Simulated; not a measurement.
FeGe: band-structure calculation (part 1 of 2)

The run: band-structure calculation of FeGe (12 atoms in the cell). Method and program: DFT PBE, scalar-relativistic, plane waves, PAW, spin-polarised.

The structure derives from a Materials Project entry. Figures and captions count atoms from 1; the log counts them from 0 in places.

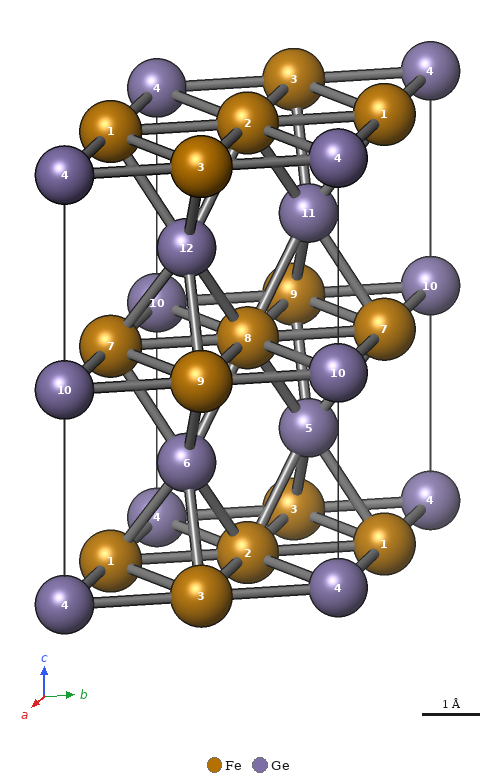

The structure as given in the input (ball-and-stick view of the cell of the calculation, seen slightly off an axis; atoms are numbered from 1 in the order of the input).

## Key numbers

| quantity | value |
| --- | --- |
| outcome | converged |
| space group (tolerance 0.01 Å) | P6/mmm (191) |
| electrons treated | 180 |
| free energy | −52654.3359 eV |
| Fermi energy | 14.895 eV |
| gap on the k-point mesh | none (metallic) |
| net moment of the cell | 0.00 μB |
| integrated absolute moment | 9.87 μB |
| pressure | 0.00 GPa |
| largest force (length of the vector) | under 0.001 eV/Å |
| hardware | 4 threads of Arm Neoverse V1, 24 GiB of memory available, shared host |
| wall time | 3.1 min (CPU time 12 min) |
| peak memory | 3.7 GiB |

## The input
```yaml
crystal:
  lattice:
    - [4.9601413195, 0.0, 0.0]
    - [-2.4800706598, 4.295608389, 0.0]
    - [0.0, 0.0, 8.1144268891]
  atoms:
    - { symbol: Fe, position: [0.5, 0.0, 0.0], spin: 1.65 }
    - { symbol: Fe, position: [0.5, 0.5, 0.0], spin: 1.65 }
    - { symbol: Fe, position: [0.0, 0.5, 0.0], spin: 1.65 }
    - { symbol: Ge, position: [0.0, 0.0, 0.0] }
    - { symbol: Ge, position: [0.3333333333, 0.6666666667, 0.2500000903] }
    - { symbol: Ge, position: [0.6666666667, 0.3333333333, 0.2500000903] }
    - { symbol: Fe, position: [0.5, 0.0, 0.5], spin: -1.65 }
    - { symbol: Fe, position: [0.5, 0.5, 0.5], spin: -1.65 }
    - { symbol: Fe, position: [0.0, 0.5, 0.5], spin: -1.65 }
    - { symbol: Ge, position: [0.0, 0.0, 0.5] }
    - { symbol: Ge, position: [0.3333333333, 0.6666666667, 0.7499999097] }
    - { symbol: Ge, position: [0.6666666667, 0.3333333333, 0.7499999097] }
basis:
  ecutwfc: 420
  ecutrho_ratio: 4
kpoints:
  mp_grid: { grid: [10, 10, 6] }
  band_path:
    path:
      - [[0.0, 0.0, 0.0], [0.5, 0.0, 0.0], [0.33333333, 0.33333333, 0.0], [0.0, 0.0, 0.0], [0.0, 0.0, 1.0], [0.5, 0.0, 1.0], [0.33333333, 0.33333333, 1.0], [0.0, 0.0, 1.0]]
      - [[0.5, 0.0, 1.0], [0.5, 0.0, 0.0]]
      - [[0.33333333, 0.33333333, 1.0], [0.33333333, 0.33333333, 0.0]]
    npoints: 10
hamiltonian:
  xc: pbe
scf:
  occupations: { method: gaussian, width: 0.05 }
  lower_state_search: "off"
  n_extra_bands: 51
output:
  forces: true
  stress: true
  eigenvalues: true
  populations: true
  dos: { projected: true, de: 0.02, nscf_kmesh: { grid: [15, 15, 9] } }
  bader: false
magnetization:
  spin_polarized: true
checkpoint:
  read: start.run
  write: ck
  compress: false
  write_wavefunctions: false
  write_every: 100000
```

Run as:
```bash
dft run input.yaml --threads 4 --pin off --max-ram 10240MiB --backend cpu --events-out ev --progress --plain --runs-dir out
```

## Log
```
scf.n_extra_bands = 51 over 90 filled bands (N_el = 180.0): the run solves 141 bands
Engine: dft, aarch64-unknown-linux-gnu
Pseudopotentials: kind: paw
Pseudopotential: Fe, paw, valence charge 16, recommended cutoff 420 eV (normal), Fe.paw
Pseudopotential: Ge, paw, valence charge 14, recommended cutoff 420 eV (normal), Ge.paw
Functional definition: PBE
  parameter kappa = 0.804
  parameter beta = 0.06672455060314922
  exchange = pbe_x(kappa = kappa, mu = beta*pi^2/3)
  correlation = pbe_c(beta = beta)
Crystal: 12 atoms, lattice volume = 172.893 Å³
Basis set: ecut = 420 eV, 3405 PW (Γ), exchange–correlation on 72×72×120 points (8 copies of the dense FFT grid, shifted against one another)
Bands: 141, of which v1, the nominal top of the filled ones, is band 90 counted from 1 (89 counted from 0)
Symmetry: 24 space group operations
Space group: P6/mmm (ITA 191), of the structure as read, at distance tolerance 5.6e-5 Å
Magnetic group: BNS 191.242 (UNI 1472), of the structure as read, at distance tolerance 5.6e-5 Å
k-points: 56 of 600
Non-local potential: Fe, projectors of the file, l = 0: 3, l = 1: 2, l = 2: 3, l = 3: 1
Non-local potential: Ge, projectors of the file, l = 0: 2, l = 1: 2, l = 2: 3, l = 3: 1
PAW form: soft (Blöchl's): semilocal exchange-correlation on the pseudo side does not see the compensation charge
PAW one-centre angular grid: Fe, 590 points (default); XC on 64 Gauss nodes
PAW one-centre angular grid: Ge, 590 points (default); XC on 64 Gauss nodes
Initial density: read from a saved state, or passed on in memory by an earlier SCF of this step, an earlier step, the calling program or the single point that the run made first
Stability of the state it starts from, as read at its close in the collinear treatment: not read negative (Ritz values of 1 − χ₀K, real part plus size of imaginary part, from 0.56 to 0.68, by its mixing steps under the symmetry group of the SCF that read it); its run was given moments
Starting moments: Σ|m| = 9.9 μB on 6 of 12 sites; this step starts from the density that it was given
Initial wavefunctions: pseudopotential atomic-orbital guess
Functional: x = pbe(κ = 0.804, μ = 0.2195149727645171), c = pbe(β = 0.06672455060314922)
the translation (0, 0, 0.5) carries every atom to within crystal.symmetry.tolerance of an atom of its element with the starting moment reversed, but both spin channels are solved: the run starts from a saved state that isn't shown to keep it, or this solve from the single point that its walk made first
iter 1 solved again at ethr=2.88e-8 eV; its pass at ethr=3.10e-3 eV (dr2=5.18e-5 eV) is discarded
SCF iter   1: F=—  HF=-52654.335941 eV  |F-HF|=—  |Δ(HF+E_count)|=         —  Δρ=8.30e-8 (↑7.93e-8 ↓8.30e-8)  dr2=4.65e-11  dr2_m=1.66e-12  M=0.000 μB ∫|m|=9.864 μB  β_m=0.30  ethr=2.88e-8  ⟨swp⟩=6.1  Hψ=112894  notcnv=0  defer=7
eigensolver tolerance schedule: the retry pair's looser diagonalisation over-reported the residual by 1113996.57 of it (diagonalisation noise at an unbounded share of the residual, at the tolerance the schedule requests for it); recorded, not acted on — ethr = c·dr2/N_el stays at c = 1.0e-1
preconditioner: auto → Kerker (q_TF=auto, 2.747 Å⁻¹)  [metal: Δε(μ)=0.009 eV  Ē_g=21.815 eV  σ=0.050 eV  W_gap=0.10  n_scr=66 (ndim 8)  ℏωp=32.4 eV  f_vac=0.033  D(μ)=8.84/eV (n_scr^D=96)]
spin=Collinear: Kerker preconditioning applied to the charge; magnetization (m = ρ↑ − ρ↓) channel mixes plain (no charge-response kernel on spin).
SCF iter   2: F=-52654.335939 eV  HF=-52654.335939 eV  |F-HF|=7.28e-11  |Δ(HF+E_count)|=   2.02e-6  Δρ=1.31e-7 (↑1.31e-7 ↓7.63e-8)  dr2=1.03e-10  dr2_m=5.17e-12  M=0.000 μB ∫|m|=9.864 μB  ethr=1.00e-12  ⟨swp⟩=9.2  Hψ=61021  notcnv=0
SCF 1 converged in 2 iterations: F = -52654.335939 eV  dr2 = 1.03e-10
  greatest PAW one-centre occupation: 1.001 electrons in one spin orbital (limit 2), on the Fe atom at site 2 (counted from 0), in its partial waves of l = 1
NSCF: frozen V_eff on 93 k-points
the translation (0, 0, 0.5) carries every atom to within crystal.symmetry.tolerance of an atom of its element with the starting moment reversed, but both spin channels are solved: the SCF whose density it solves on was not solved under it
NSCF: frozen V_eff on 135 k-points
the translation (0, 0, 0.5) carries every atom to within crystal.symmetry.tolerance of an atom of its element with the starting moment reversed, but both spin channels are solved: the SCF whose density it solves on was not solved under it
SCF converged after 2 iterations
Magnetization: 0.0000 μB (90.0000 up, 90.0000 down)
Absolute magnetization: 9.8733 μB (∫|ρ↑−ρ↓|, with the PAW one-centre terms)
Spin contamination: 4.0298 ħ² per cell (⟨S²⟩ above its minimum at these occupations)
Per-site moments (μB) at R_I (Å): [(1.5002316807560336, 1.0230291471411752), (1.5002316807560347, 1.0230291471411752), (1.5002316807560354, 1.0230291471411752), (-0.08236790055025375, 1.0230291471411752), (1.7951704111365257e-8, 1.0242543969023794), (1.795170440972562e-8, 1.0242543969023794), (-1.5002279537800103, 1.0230291471411752), (-1.5002279537800107, 1.0230291471411752), (-1.5002279537800107, 1.0230291471411752), (0.08236781176979947, 1.0230291471411752), (1.7951704171269604e-8, 1.0242543969023792), (1.7951704640045686e-8, 1.0242543969023792)]
Free energy (F): -52654.335939 eV
Harris-Foulkes:  -52654.335939 eV  (|F-HF|=7.28e-11)
Internal energy: -52654.324895 eV  (E = F + TS)
E sigma→0 (E₀):  -52654.330417 eV
Entropy (-TS):   -0.011044 eV (-0.920 meV/atom)
Fermi energy:    14.895054 eV
--- Per-component energies (eV) ---
  E_band       = -2045.530472
  E_kinetic    = 2795.888390
  E_local      = -28380.559177  (includes V_loc(G=0)·N_el)
  E_nonlocal   = 3814.952000
  E_hartree    = 12350.873867
  E_xc         = -1167.922690
  E_vxc        = -1308.673904  (∫ρ·V_xc dr)
  E_paw        = -20315.950472  (= ΣΔE_a)
  E_vpaw       = -3668.891594  (= ΣTr[D̂ρ^β])
  E_aug_tail   = 0.006367  (compensation charges beyond the density's cutoff)
  E_ewald      = -21751.613179
  E_smearing   = -0.011044  (= −TS)
  E_closure    = -0.000000  (closes the sum)
  Σ components = -52654.335939   (vs F -52654.335939, Δ=0.00e0)
--- Forces (eV/Å), atoms counted from 1 ---
  atom   1  Fe     0.00000000    -0.00000000     0.00000000
  atom   2  Fe     0.00000000    -0.00000000     0.00000000
  atom   3  Fe     0.00000000     0.00000000     0.00000000
  atom   4  Ge     0.00000000    -0.00000000     0.00000000
  atom   5  Ge    -0.00000000     0.00000000    -0.00000573
  atom   6  Ge     0.00000000    -0.00000000    -0.00000573
  atom   7  Fe    -0.00000000     0.00000000     0.00000000
  atom   8  Fe     0.00000000     0.00000000     0.00000000
  atom   9  Fe     0.00000000     0.00000000     0.00000000
  atom  10  Ge     0.00000000    -0.00000000     0.00000000
  atom  11  Ge     0.00000000     0.00000000     0.00000573
  atom  12  Ge    -0.00000000    -0.00000000     0.00000573
  max |Σ_I F_I| component: 2.78e-17 eV/Å
--- Stress (GPa, compression-positive) ---
       -0.001466       0.000000       0.000000
        0.000000      -0.001466       0.000000
        0.000000       0.000000      -0.010777
  P = ⅓ Tr σ = -0.0046 GPa (-0.046 kbar)
--- Band table (eV; the first three rows and the last of 112) ---
  k-point 0 ↑: bands = ["-73.0934", "-73.0464", "-73.0464", "-71.3700", "-71.3203", "-71.3203", "-39.4209", "-39.2280", "-39.2280", "-39.1260", "-39.0825", "-39.0825", "-39.0440", "-39.0440", "-39.0295", "-37.7094", "-37.5830", "-37.5830", "-37.4294", "-37.3975", "-37.3826", "-37.3826", "-37.3324", "-37.3324", "-10.1453", "-10.1275", "-10.0770", "-10.0770", "-10.0561", "-10.0561", "-9.9524", "-9.9524", "-9.9352", "-9.9352", "-9.9314", "-9.9314", "-9.9307", "-9.9307", "-9.8879", "-9.8879", "-9.8871", "-9.8871", "-9.8654", "-9.8654", "-9.8596", "-9.8596", "-9.8512", "-9.8408", "-9.8313", "-9.8313", "-9.8279", "-9.8279", "-9.7939", "-9.7920", "2.2855", "4.0279", "4.6334", "6.3394", "7.4628", "8.2844", "8.8273", "10.1848", "10.1848", "10.3093", "10.7104", "11.4527", "11.4527", "11.5100", "11.5100", "11.6406", "11.8049", "11.8049", "12.2693", "12.2693", "12.3217", "12.3217", "12.3756", "12.7144", "12.9412", "12.9412", "12.9823", "12.9823", "13.3563", "13.3563", "13.5564", "13.5612", "13.5612", "13.8158", "13.8158", "14.3759", "15.0869", "15.1256", "15.1737", "15.1737", "15.2414", "15.3699", "15.3699", "15.5330", "16.2308", "16.5327", "16.7018", "16.7018", "17.6115", "18.1507", "18.1507", "18.3485", "19.1482", "19.1482", "20.2881", "20.2881", "20.3529", "21.5480", "21.9412", "21.9412", "23.6491", "24.7148", "25.0262", "25.0262", "25.3097", "25.3097", "26.9536", "27.3782", "27.3782", "27.5135", "27.5135", "27.6267", "27.6267", "27.8808", "30.0427", "30.3921", "30.3921", "30.6619", "30.7705", "31.3471", "31.3471", "31.6949", "32.2588", "32.2588", "32.3018", "32.6384", "32.9536"]
```
